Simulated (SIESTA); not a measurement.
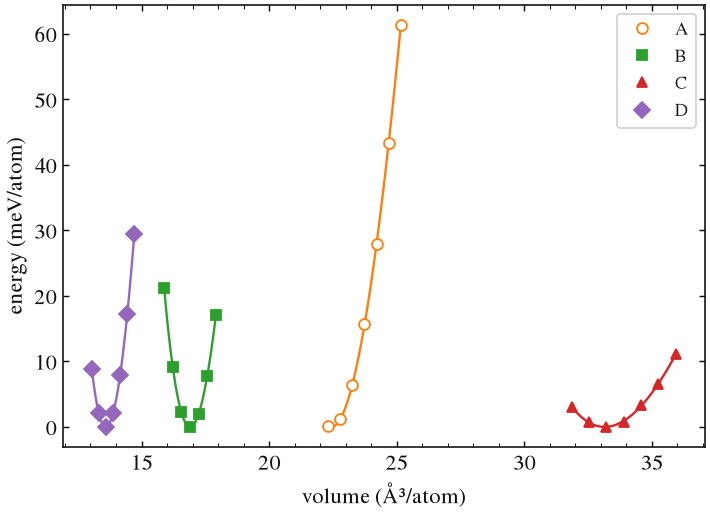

The figure shows the energy against volume, with one curve for each compound, for CaO, CdSe, NaI and SrO (all in space group Fm-3m (No. 225)). The labels are replaced by letters.

Computed with SIESTA 5.4.2: DFT in numerical atomic orbitals with pseudopotentials, no spin polarisation; energies at scaled volumes of the given cell, shape and fractions fixed, counted from the fit's minimum, third-order Birch-Murnaghan fit. Level: PBEsol.

```tsv
setting	value
occupations	Fermi–Dirac
smearing width	0.05 eV
potentials	PseudoDojo 0.4 standard, converted to PSML, two zetas on semicore shells
```

Q: Which letter stands for which compound?

A: A: CdSe; B: SrO; C: NaI; D: CaO.

Note: mulliken charges mean little with such far-reaching orbitals.

Time and hardware: 4 timed runs behind this (PBEsol equation of state; inputs of 2 atoms) took 2.7 to 6.3 min of wall time each, on one thread of Arm Neoverse V1 or Intel Xeon 6975P-C (Granite Rapids). The hosts were shared with other jobs, which can slow a run.
